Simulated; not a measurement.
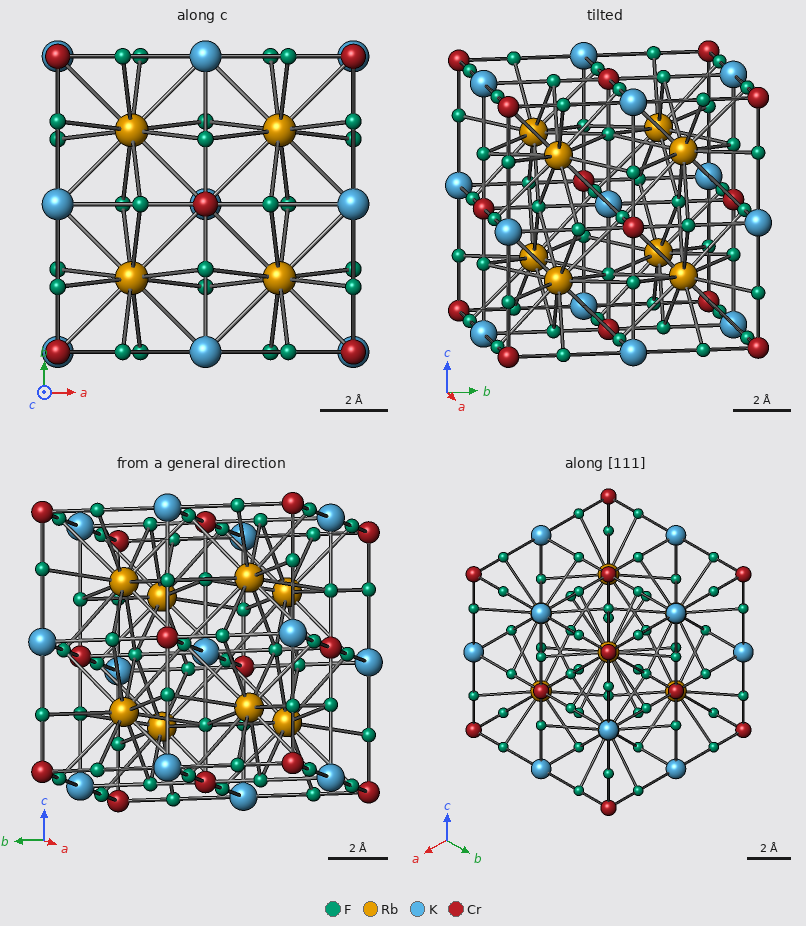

The image is a ball-and-stick drawing of a crystal, viewed along the c axis, slightly off an axis, from a general direction and along [111]. Lines trace the edges of the conventional unit cell.

The composition is KRb$_{2}$CrF$_{6}$.

**Structure type?**

Double perovskite (elpasolite, K₂NaAlF₆ type).

**What is the coordination of Rb?**

Twelve F at about 3.2 Å.

**What is the topology of the bonding, in broad terms?**

With all bonds counted the structure is a three-dimensional framework. Leaving out the bonds to K and Rb, what remains is separate CrF6 groups.

Where the cell comes from: a structure as deposited in the Crystallography Open Database, scaled to 104.3 % of the listed volume. No relaxation was applied. It was the input of a calculation with the program.

Time and hardware: the run behind this (10 atoms in its input) took 76 s on 2 threads (processor not recorded). The program was a development build.
